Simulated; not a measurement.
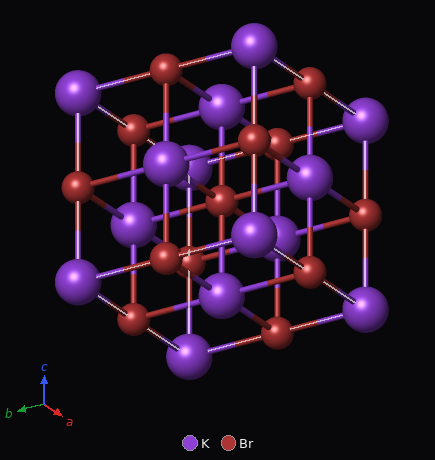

Crystal structure, ball-and-stick style, seen from a general direction. Lines trace the edges of the conventional unit cell.

KBr, space group Fm-3m (No. 225), a = 6.70 Å, b = 6.70 Å, c = 6.70 Å, α = 90.00°, β = 90.00°, γ = 90.00°.

All computed values are from DFT PBE, scalar-relativistic, plane waves, PAW. Settings: a 420 eV plane-wave basis, k-points about 0.27 Å⁻¹ apart, Gaussian smearing of 0.02 eV, no spin polarisation.

> Predict the gap.

An insulator at this level, with a gap of 4.32 eV on the k-mesh (the true edges may lie between mesh points, so the gap can be somewhat smaller).

Starting structure: a structure as deposited in the Crystallography Open Database. Earlier steps of the study may have refined or changed the cell and positions. A calculation with the program used it as input.

Run time: a run of the calculation behind this (2 atoms in its input, 3 SCF iterations) took 1.7 s on one thread of Arm Neoverse V2. The host was shared, and the program was a development build.
